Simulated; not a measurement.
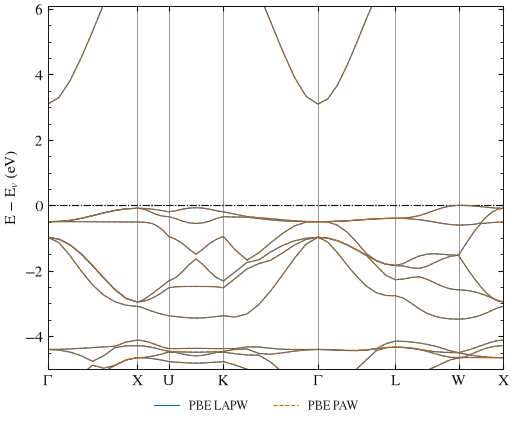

Band structures of CdF2, space group Fm-3m (No. 225), 3 atoms in the cell, by two methods on the same cell. Each is counted from its own valence-band top.

Q: How do the methods compare?

A: The gap hardly changes: PBE LAPW gives a gap of 3.09 eV along the path and PBE PAW gives a gap of 3.10 eV along the path. Over the top 3 filled bands the two differ by 0.00 eV on average.

Settings. PBE LAPW: DFT, PBE, all-electron LAPW, scalar-relativistic, no spin polarisation, 10×10×10 k mesh. PBE PAW: DFT, PBE, PAW with the program's default frozen-core files, scalar-relativistic, no spin polarisation, 10×10×10 k mesh, 420 eV cutoff, Fermi-Dirac smearing of 0.03 eV.

Time and hardware: of two timed runs behind this (inputs of 3 atoms), the shorter needed 18 s of wall time and the longer 27 s, on one thread (processor not recorded). The program was a development build.
